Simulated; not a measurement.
**GaN: single-point calculation (part 1 of 2)**

System: GaN (slab, 20 atoms in the cell).
Method: DFT PBE, scalar-relativistic, plane waves, PAW, no spin polarisation.

The structure derives from an entry of the Crystallography Open Database. It belongs to a series of runs on one base structure; here: the substrate alone at its places in the stack. Figures and captions count atoms from 1; the log counts them from 0 in places.

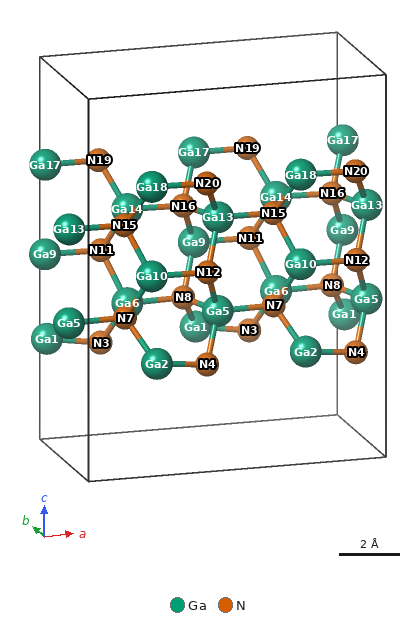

Fig. 1: The structure (ball-and-stick view of the 2 × 1 repeat of the cell, with the vacuum cut short, seen slightly off an axis; atoms are numbered from 1 in the order of the input). An atom can appear more than once, as a periodic image. Near neighbours in the periodic cell (some may lie outside the picture): Ga has 3 N at 1.85 to 1.95 Å; N has 3 Ga at 1.85 to 1.94 Å; Ga has 4 N at 1.93 to 2.01 Å; N has 4 Ga at 1.95 to 2.01 Å.

Results in brief:

| quantity | value |
| --- | --- |
| outcome | converged |
| electrons treated | 180 |
| free energy | −41672.6542 eV |
| vacuum level above the Fermi level, top face | 4.56 eV |
| vacuum level above the Fermi level, bottom face | 5.14 eV |
| Fermi energy | −0.725 eV |
| gap on the k-point mesh | 1.05 eV |
| vacuum level above the Fermi level (upper face) | 4.56 eV |
| largest force (length of the vector) | 1.879 eV/Å |
| hardware | 8 threads of Arm Neoverse V2, 24 GiB of memory available, shared host |
| wall time | 58 s (CPU time 7.6 min) |
| peak memory | 4 GiB |

Remarks:

Warnings of the run: the exchange-correlation potential is rough where the density is thin.

Input file:
```yaml
crystal:
  lattice:
    - [5.2430304801, 0.0, 0.0]
    - [0.0, 5.5744824182, 0.0]
    - [0.0, 0.0, 28.7201409213]
  atoms:
    - { symbol: Ga, position: [1.0080672931, 0.8804559759, 0.2705515542] }
    - { symbol: Ga, position: [0.5080625471, 0.1454753568, 0.2705491803] }
    - { symbol: "N", position: [0.3566043418, 0.8440835899, 0.2626323184] }
    - { symbol: "N", position: [0.8566087968, 0.1818233217, 0.2626579256] }
    - { symbol: Ga, position: [0.98260986, 0.3483961988, 0.3173704161] }
    - { symbol: Ga, position: [0.482606439, 0.6776794006, 0.3173708894] }
    - { symbol: "N", position: [0.3588004095, 0.3474881943, 0.3186337467] }
    - { symbol: "N", position: [0.8587843835, 0.6786055329, 0.3186455566] }
    - { symbol: Ga, position: [0.9843755667, 0.8470948966, 0.375558633] }
    - { symbol: Ga, position: [0.4843801139, 0.1793829733, 0.375575911] }
    - { symbol: "N", position: [0.3609329061, 0.8460203111, 0.3749418217] }
    - { symbol: "N", position: [0.8609337227, 0.1804358571, 0.3749755276] }
    - { symbol: Ga, position: [0.9837098081, 0.3448236424, 0.4317070309] }
    - { symbol: Ga, position: [0.4837245978, 0.6822103181, 0.4317325781] }
    - { symbol: "N", position: [0.3569253858, 0.3538076115, 0.4307558828] }
    - { symbol: "N", position: [0.8569014785, 0.6732228497, 0.4307910311] }
    - { symbol: Ga, position: [0.9861535563, 0.8477430991, 0.4845513912] }
    - { symbol: Ga, position: [0.4860569633, 0.1798325847, 0.4845861429] }
    - { symbol: "N", position: [0.3498836395, 0.8611445322, 0.4839318756] }
    - { symbol: "N", position: [0.8498998209, 0.1664527945, 0.4839654944] }
basis:
  ecutwfc: 420
kpoints:
  mp_grid: { grid: [7, 6, 1] }
hamiltonian:
  xc: pbe
scf:
  occupations: { method: gaussian, width: 0.1 }
output:
  forces: true
  stress: true
  eigenvalues: true
  write_density: true
  write_potential: true
  elf: true
  volumetric_format: npy
efield:
  axis: 3
  dipole_correction: true
  ramp_width: 0.04
```

Launch command:
```bash
dft run input.yaml --threads 8 --pin off --max-ram 20480MiB --backend cpu --events-out ev --progress --plain --runs-dir out
```

Output:
```
Engine: dft, aarch64-unknown-linux-gnu
Pseudopotentials: kind: paw
Pseudopotential: Ga, paw, valence charge 13, recommended cutoff 420 eV (normal), Ga.paw
Pseudopotential: N, paw, valence charge 5, recommended cutoff 420 eV (normal), N.paw
Functional definition: PBE
  parameter kappa = 0.804
  parameter beta = 0.06672455060314922
  exchange = pbe_x(kappa = kappa, mu = beta*pi^2/3)
  correlation = pbe_c(beta = beta)
Crystal: 20 atoms, lattice volume = 839.409 Å³
Basis set: ecut = 420 eV, 16437 PW (Γ), exchange–correlation on 72×80×384 points (8 copies of the dense FFT grid, shifted against one another)
Bands: 110, of which v1, the nominal top of the filled ones, is band 90 counted from 1 (89 counted from 0)
Symmetry: 1 space group operations
Space group: P1 (ITA 1), of the structure as read, at distance tolerance 9.4e-5 Å
k-points: 22 of 42 (time reversal used)
Non-local potential: Ga, projectors of the file, l = 0: 2, l = 1: 2, l = 2: 3, l = 3: 1
Non-local potential: N, projectors of the file, l = 0: 2, l = 1: 2, l = 2: 1
PAW form: soft (Blöchl's): semilocal exchange-correlation on the pseudo side does not see the compensation charge
PAW one-centre angular grid: Ga, 590 points (default); XC on 64 Gauss nodes
PAW one-centre angular grid: N, 110 points (default); XC on 64 Gauss nodes
Initial density: superposition of atomic densities (neutral atoms: chi_scale 0, normalization atom), corrected by the library's trained network
Initial wavefunctions: pseudopotential atomic-orbital guess
Functional: x = pbe(κ = 0.804, μ = 0.2195149727645171), c = pbe(β = 0.06672455060314922)
SCF iter   1: F=—  HF=-41672.649262 eV  |F-HF|=—  |Δ(HF+E_count)|=         —  Δρ=1.60e-3  dr2=4.06e-2  ethr=1.77e-3  p=0.067 e·Å  D=1.45e-2 V/Å  ΔV_dip=-0.42 eV  dr2_dipole=2.45e-3  V_vac-E_F(+/−)=4.51/4.93 eV  ⟨swp⟩=6.8  Hψ=9986  notcnv=0  defer=114
efield: sawtooth ramp at fractional position 0.8536 (placed from the atoms, in the widest stretch of the axis that holds none; the zero of the levels goes with the place), width 0.0400; the density the first Hamiltonian is built on has a dipole p = 0.067 e·Å; the dipole correction subtracts the counter field D = 1.45e-2 V/Å, which shifts the + side's vacuum level by -0.42 eV against the − side's; the planar-averaged density in the ramp window peaks in size at 3.5e-6 e/Å³
preconditioner: auto → Resta (q_TF=auto, 2.111 Å⁻¹)  ε∞=2.3  [insulator: Δε(μ)=1.032 eV  Ē_g=15.268 eV  σ=0.100 eV  W_gap=1.00  n_scr=134 (ndim 8)  ℏωp=17.2 eV  f_vac=0.678  D(μ)=0.00/eV (n_scr^D=0)  ε∞_Penn≈2.3  vacuum switching on, ρ_ref=1.7e-2 e/Å³]
SCF iter   2: F=—  HF=-41672.654465 eV  |F-HF|=—  |Δ(HF+E_count)|=   5.20e-3  Δρ=1.12e-3  dr2=1.15e-2  ethr=2.26e-5  p=0.104 e·Å  D=2.24e-2 V/Å  ΔV_dip=-0.64 eV  dr2_dipole=8.88e-4  V_vac-E_F(+/−)=4.52/5.17 eV  ⟨swp⟩=2.0  Hψ=4692  notcnv=0  defer=167
SCF iter   3: F=—  HF=-41672.653599 eV  |F-HF|=—  |Δ(HF+E_count)|=   8.66e-4  Δρ=5.05e-4  dr2=1.79e-3  ethr=6.40e-6  p=0.090 e·Å  D=1.93e-2 V/Å  ΔV_dip=-0.56 eV  dr2_dipole=7.10e-5  V_vac-E_F(+/−)=4.55/5.11 eV  ⟨swp⟩=2.0  Hψ=2926  notcnv=0  defer=167
SCF iter   4: F=—  HF=-41672.654143 eV  |F-HF|=—  |Δ(HF+E_count)|=   5.44e-4  Δρ=2.28e-4  dr2=4.83e-4  ethr=9.92e-7  p=0.095 e·Å  D=2.05e-2 V/Å  ΔV_dip=-0.59 eV  dr2_dipole=1.38e-5  V_vac-E_F(+/−)=4.55/5.13 eV  ⟨swp⟩=2.9  Hψ=3924  notcnv=0  defer=167
SCF iter   5: F=—  HF=-41672.654216 eV  |F-HF|=—  |Δ(HF+E_count)|=   7.37e-5  Δρ=6.01e-5  dr2=2.96e-5  ethr=2.68e-7  p=0.094 e·Å  D=2.03e-2 V/Å  ΔV_dip=-0.58 eV  dr2_dipole=2.86e-8  V_vac-E_F(+/−)=4.56/5.14 eV  ⟨swp⟩=2.0  Hψ=3629  notcnv=0  defer=167
SCF iter   6: F=—  HF=-41672.654162 eV  |F-HF|=—  |Δ(HF+E_count)|=   5.45e-5  Δρ=2.75e-5  dr2=4.85e-6  ethr=1.64e-8  p=0.094 e·Å  D=2.03e-2 V/Å  ΔV_dip=-0.58 eV  dr2_dipole=2.76e-8  V_vac-E_F(+/−)=4.56/5.14 eV  ⟨swp⟩=2.3  Hψ=4151  notcnv=0  defer=194
SCF iter   7: F=—  HF=-41672.654166 eV  |F-HF|=—  |Δ(HF+E_count)|=   4.04e-6  Δρ=1.40e-5  dr2=1.94e-6  ethr=2.69e-9  p=0.094 e·Å  D=2.03e-2 V/Å  ΔV_dip=-0.58 eV  dr2_dipole=5.44e-11  V_vac-E_F(+/−)=4.56/5.14 eV  ⟨swp⟩=2.0  Hψ=3993  notcnv=0  defer=201
SCF iter   8: F=-41672.654166 eV  HF=-41672.654166 eV  |F-HF|=1.17e-7  |Δ(HF+E_count)|=   8.91e-8  Δρ=3.54e-6  dr2=8.76e-8  ethr=5.56e-11  p=0.094 e·Å  D=2.03e-2 V/Å  ΔV_dip=-0.58 eV  dr2_dipole=4.73e-10  V_vac-E_F(+/−)=4.56/5.14 eV  ⟨swp⟩=25.1  Hψ=25178  notcnv=0
SCF 1 converged in 8 iterations: F = -41672.654166 eV  dr2 = 8.76e-8
  greatest PAW one-centre occupation: 0.996 electrons in one spin orbital (limit 2), on the Ga atom at site 0 (counted from 0), in its partial waves of l = 2
WARN: The output density's exchange-correlation potential varies sharply where the density is thin. Do not read a vacuum level from v_tot or v_xc, or from such a field of the output density. On a cell that repeats whose density bears no net charge and no dipole along the vacuum's axis use v_es (v_loc + v_h of the components); under efield.dipole_correction with no amplitude use v_es + v_field, which holds any external_charges[].barrier, or the levels of the report's work_function block, which leave it out; under a non-zero efield.amplitude the vacuum is tilted and has no level; on a cell that repeats and bears such a dipole with no correction it is tilted too, and efield.dipole_correction with no amplitude gives each side of its ramp a level where efield: is served; in a cell that repeats whose density bears a net charge (total_charge, or a fill off its count) it is curved and has none; of a slab under crystal.periodic whose density bears no net charge use v_es, which has a level on each side, short of where the two are joined; of another it falls or rises all the way out and has none; of a slab beside external_charges read slab_vacuum_level instead, which it has where they leave it neutral. The grid or the basis barely resolves most such structure, and the values can differ between equally converged runs; as a rule a tighter scf.convergence.dr2_threshold does not remove it. Where the density itself ripples (under the LDA too) a higher basis.ecutwfc lessens it. The files hold the spikes' plane waves up to the density's cutoff. Files: v_tot_of_output_density and the like, and their columns of v_z.tsv (output.write_potential); v_xc_of_output_density and the like, and their columns of v_comp_z.tsv (output.write_potential_components). Measured: with its Gaussian average of σ = 0.25 Å subtracted twice, the exchange-correlation potential is over 0.1 eV at 55 of the grid points where the equally averaged density (valence and model cores) is under 1e-3 e/Å³, and 0.189 eV at the most among them, at an averaged density of 1.8e-7 e/Å³. The input density's (outcome.potential() and, of a run that writes arrays, v_tot and v_xc) is over 0.1 eV, so measured, at 5 points of its own thin density, 0.121 eV at the most. See output.write_potential in the manual, Limitations
SCF converged after 8 iterations
Free energy (F): -41672.654166 eV
Harris-Foulkes:  -41672.654166 eV  (|F-HF|=1.17e-7)
Internal energy: -41672.654166 eV  (E = F + TS)
E sigma→0 (E₀):  -41672.654166 eV
Fermi energy:    -0.725230 eV
Dipole field:    D = 0.020248 V/Å  (p = 0.093927 e·Å, saw-weighted, corrected)
Work function:   Φ+ = 4.5615 eV   Φ− = 5.1430 eV
Levels:          The Fermi level and band energies are counted from a zero that moves with the ramp; work functions are not
--- Per-component energies (eV) ---
  E_band       = -2029.614622
  E_kinetic    = 2449.670775
  E_local      = -275751.302014  (includes V_loc(G=0)·N_el)
  E_nonlocal   = 4738.025821
  E_hartree    = 136112.496656
  E_xc         = -1280.365711
  E_vxc        = -1330.187230  (∫ρ·V_xc dr)
  E_paw        = -21194.935414  (= ΣΔE_a)
  E_vpaw       = -4360.668355  (= ΣTr[D̂ρ^β])
  E_aug_tail   = 0.000260  (compensation charges beyond the density's cutoff)
  E_efield     = 0.000951  (sawtooth field / dipole correction)
  E_vefield    = -0.192438  (∫n·V_field dr)
  E_ewald      = 113253.754510
  E_smearing   = -0.000000  (= −TS)
  E_closure    = -0.000000  (closes the sum)
  Σ components = -41672.654166   (vs F -41672.654166, Δ=0.00e0)
--- Forces (eV/Å), atoms counted from 1 ---
  atom   1  Ga     0.01776376     0.02654915    -0.00134846
  atom   2  Ga     0.01444796    -0.02538313     0.00076314
  atom   3  N     -0.00160523     0.00309398    -0.03091739
  atom   4  N     -0.00301362     0.00152181    -0.03237795
  atom   5  Ga    -0.03169125    -0.04862982     0.01061952
  atom   6  Ga    -0.03244349     0.05210535     0.00944346
  atom   7  N     -0.00080749     0.01251785     0.05924166
  atom   8  N      0.00043909    -0.01037202     0.06110919
  atom   9  Ga     0.08893626     0.13008976    -0.05496485
  atom  10  Ga     0.08824366    -0.12974121    -0.05724435
  atom  11  N      0.03773144    -0.04123585    -0.17734869
  atom  12  N      0.03778949     0.04564952    -0.18211457
  atom  13  Ga    -0.23322956    -0.33766791     0.03284495
  atom  14  Ga    -0.23464068     0.33915376     0.02884768
  atom  15  N     -0.08916283     0.19060973     0.36096245
  atom  16  N     -0.08563389    -0.18933337     0.35748720
  atom  17  Ga     0.86366367     1.36158451    -0.94037198
  atom  18  Ga     0.87435877    -1.36807328    -0.94522073
  atom  19  N     -0.65511386    -0.05752509     0.74865225
  atom  20  N     -0.65628566     0.04508476     0.75183481
  max |Σ_I F_I| component: 2.53e-4 eV/Å
--- Stress (GPa, compression-positive) ---
       -0.118088       0.000619       0.067089
        0.000619       0.185297      -0.015990
        0.067089      -0.015990      -0.002133
  P = ⅓ Tr σ = 0.0217 GPa (0.217 kbar)
--- Band table (eV; the first three rows and the last of 22) ---
```
